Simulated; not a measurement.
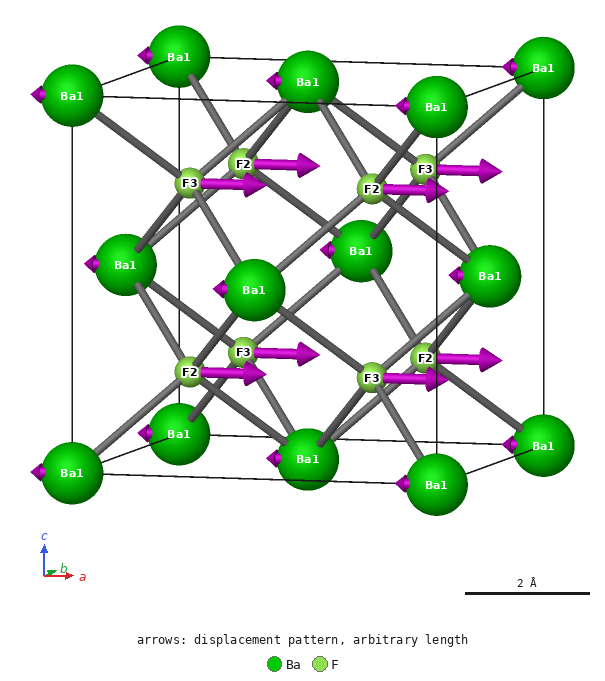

One vibrational mode of crystalline BaF$_{2}$ at the zone centre. The purple arrows are the displacements of the atoms (eigenvector over the root of the mass), of arbitrary overall length and sign. Style: ball-and-stick. Shown: the conventional cell (4 times the calculation's cell), slightly off an axis. Lengths and directions refer to the drawn axes.

Theory: DFT PBEsol, scalar-relativistic, plane waves, PAW.

The input:
```yaml
crystal:
  lattice:
    - [0.0, 3.0687122097, 3.0687122097]
    - [3.0687122097, 0.0, 3.0687122097]
    - [3.0687122097, 3.0687122097, 0.0]
  atoms:
    - { symbol: Ba, position: [0.0, 0.0, 0.0] }
    - { symbol: F, position: [0.25, 0.25, 0.25] }
    - { symbol: F, position: [0.75, 0.75, 0.75] }
basis:
  ecutwfc: 420
kpoints:
  mp_grid: { grid: [6, 6, 6] }
hamiltonian:
  xc: pbesol
scf:
  occupations: { method: fixed }
output:
  eigenvalues: true
phonons:
  method: dfpt
  dielectric: true
  rigid_motions: translations
  eigenvectors: true
```

Command:
```bash
dft run input.yaml --threads 1 --pin off --max-ram 4096MiB --backend cpu --events-out ev --progress --plain --runs-dir out
```

Frequencies are those without the non-analytic (LO–TO) term.

Give the symmetry, activity and frequency of this mode.

This is the T₁u mode (triply degenerate; one member of the set is drawn) at 180 cm⁻¹, the lowest optical level, infrared-active by symmetry. The F sublattice moves against the Ba sublattice, along a; the kinetic energy is shared as F 78 %, Ba 22 %. Its infrared intensity is 16 (D/Å)²/amu for the set. The value is the transverse one; the longitudinal partner lies at 337 cm⁻¹.

Timing: the PBEsol phonon run behind this needed 21 s of wall time on one thread of Arm Neoverse V1, with a peak memory of 0.48 GiB. The host was shared, and the program was a development build.
